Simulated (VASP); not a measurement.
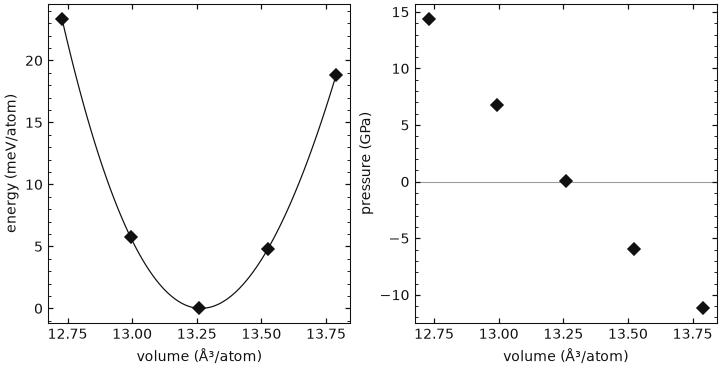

The figure shows the energy and pressure against volume for Rh, space group Fm-3m (No. 225).

Structure:
```yaml
crystal:
  lattice:
    - [0.00000, 1.87858, 1.87858]
    - [1.87858, 0.00000, 1.87858]
    - [1.87858, 1.87858, 0.00000]
  atoms:
    - { symbol: Rh, position: [0.00000, 0.00000, 0.00000] }
```

Calculation (VASP 6.6.1): plane-wave DFT, no spin polarisation; energies at scaled volumes of the given cell, shape and fractions fixed, counted from the fit's minimum, third-order Birch-Murnaghan fit. Level: LDA.

k mesh 10×10×10; occupations Fermi–Dirac; smearing width 0.05 eV; potentials VASP PAW LDA potentials, recommended; wave cutoff 520 eV.

The numbers behind the figure:

```tsv
volume (Å³/atom)	energy (meV/atom)	pressure (GPa)
12.73	23.37	14.40
12.99	5.76	6.78
13.26	0.00	0.05
13.52	4.76	-5.92
13.79	18.83	-11.20
```

Cost: 4 timed runs behind this (LDA equation of state) took 5.4 to 29 s of wall time each, on one MPI rank of AMD EPYC 7R13 (Zen 3). Launch command: `mpirun -np 1 vasp_std > vasp.out`. The hosts were shared with other jobs.
